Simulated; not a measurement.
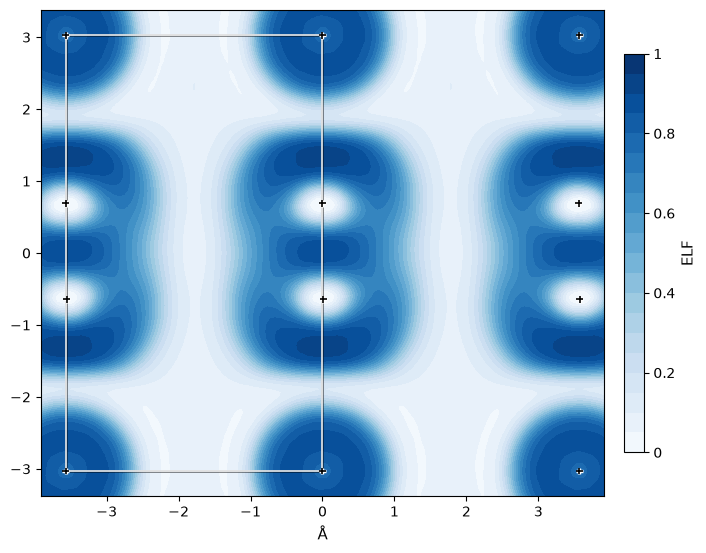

The electron localisation function on a plane through atoms (crosses mark nuclei in the plane).

Method: Kohn-Sham DFT of a periodic cell, PBEsol, built-in PAW.

Candidates:
A. CuF₂, a = 3.66 Å, b = 3.66 Å, c = 11.69 Å, α = 90.00°, β = 90.00°, γ = 90.00°. Space group I4/mmm; a structure from a database of computed crystals, not necessarily the ambient phase.
B. LuC₂, a = 7.03 Å, b = 3.57 Å, c = 3.57 Å, α = 90.00°, β = 120.48°, γ = 90.00°. Space group P1; a structure from a database of computed crystals, not necessarily the ambient phase; changed on purpose from its base cell (atoms moved at random by about 0.05 A); not relaxed (largest force 1.6 eV/Å); computed pressure about −7 GPa in this cell.
C. Fe, a = 2.98 Å, b = 3.86 Å, c = 3.90 Å, α = 90.00°, β = 90.00°, γ = 90.00°. Space group Fmmm; a structure from a database of computed crystals, not necessarily the ambient phase; computed pressure about −7 GPa in this cell; spin-polarised.

Question: Which candidate gave the map?

Answer: Candidate B: LuC₂ on the (101̄) plane of the standardised cell, which holds Lu and C. C–C (1.34 Å): the ELF peaks at about 0.90 between the atoms. Lu–C (2.34 Å): the ELF peaks at about 0.90 in the valence shell of C, 0.7 Å from its nucleus, and is about 0.20 at the midpoint; no shared electron pair shows on this line.

Cost: 3 timed runs behind this (PBEsol single point) took 8.1 to 28 s of wall time each, on 1 to 2 threads of AMD EPYC 7R43 (Zen 3) or Intel Xeon at 2.3 GHz. Launch command of the longest: `dft run input.yaml --threads 1 --pin off --max-ram 3584MiB --backend cpu --events-out ev --progress --plain --runs-dir out`. The hosts were shared with other jobs. The program was a development build.
